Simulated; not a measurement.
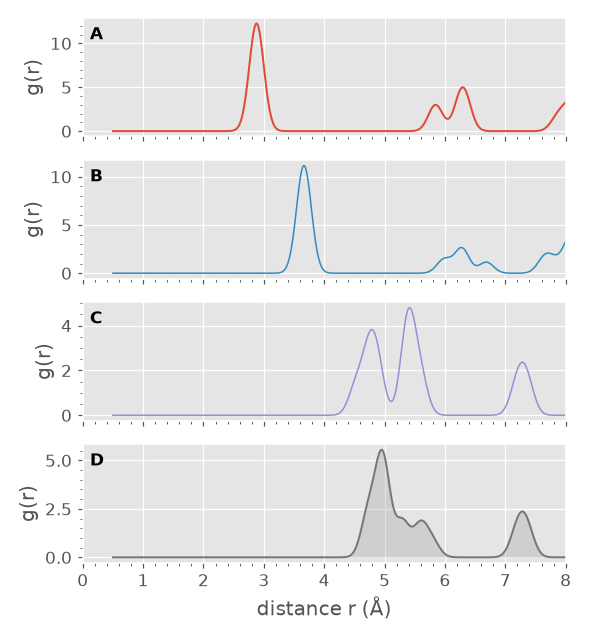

Partial pair correlation functions g(r) computed from the static structure of Ba2ZnBi2, each distance broadened by a Gaussian of σ = 0.12 Å. It is based on the end point of a relaxation with DFT PBE, scalar-relativistic, plane waves, PAW.

```yaml
crystal:
  lattice:
    - [7.38313, 0.00000, 0.00000]
    - [0.00000, 14.52553, 0.00000]
    - [0.00000, 0.00000, 7.18983]
  atoms:
    - { symbol: Ba, position: [0.70886, 0.63422, 0.00000] }
    - { symbol: Ba, position: [0.79114, 0.86578, 0.50000] }
    - { symbol: Ba, position: [0.29114, 0.63422, 0.50000] }
    - { symbol: Ba, position: [0.20886, 0.86578, 0.00000] }
    - { symbol: Zn, position: [0.50000, 0.00000, 0.25000] }
    - { symbol: Zn, position: [0.50000, 0.00000, 0.75000] }
    - { symbol: Bi, position: [0.70963, 0.88627, 0.00000] }
    - { symbol: Bi, position: [0.79037, 0.61373, 0.50000] }
    - { symbol: Bi, position: [0.29037, 0.88627, 0.50000] }
    - { symbol: Bi, position: [0.20963, 0.61373, 0.00000] }
    - { symbol: Ba, position: [0.20886, 0.13422, 0.50000] }
    - { symbol: Ba, position: [0.29114, 0.36578, 0.00000] }
    - { symbol: Ba, position: [0.79114, 0.13422, 0.00000] }
    - { symbol: Ba, position: [0.70886, 0.36578, 0.50000] }
    - { symbol: Zn, position: [0.00000, 0.50000, 0.75000] }
    - { symbol: Zn, position: [0.00000, 0.50000, 0.25000] }
    - { symbol: Bi, position: [0.20963, 0.38627, 0.50000] }
    - { symbol: Bi, position: [0.29037, 0.11373, 0.00000] }
    - { symbol: Bi, position: [0.79037, 0.38627, 0.00000] }
    - { symbol: Bi, position: [0.70963, 0.11373, 0.50000] }
```

**The panels are unlabelled. Name the pair for each.**

panel A is Zn–Bi (first distance 2.89 Å); panel B is Ba–Bi (first distance 3.65–3.66 Å); panel C is Bi–Bi (first distance 4.53 Å); panel D is Ba–Ba (first distance 4.74 Å).

**Tabulate the first and second shells, merging distances less than 0.12 Å apart and averaging over sites.**

| pair | first shell (Å) | neighbours in it | second shell (Å) | neighbours in the second |
| --- | --- | --- | --- | --- |
| Zn–Bi | 2.89 | 4 Bi per Zn | 5.85 | 4 |
| Ba–Bi | 3.65–3.71 | 6 Bi per Ba | 5.99 | 2 |
| Bi–Bi | 4.53 | 1 Bi per Bi | 4.74 | 2 |
| Ba–Ba | 4.74 | 2 Ba per Ba | 4.96–4.99 | 5 |

Timing: the PBE cell relaxation behind this (10 atoms in its input) took 1.7 min of wall time on 8 threads (processor not recorded). The command was `dft run input.yaml --threads 8 --pin off --max-ram 12288MiB --backend cpu --events-out ev --progress --plain --runs-dir out`. The program was a development build.
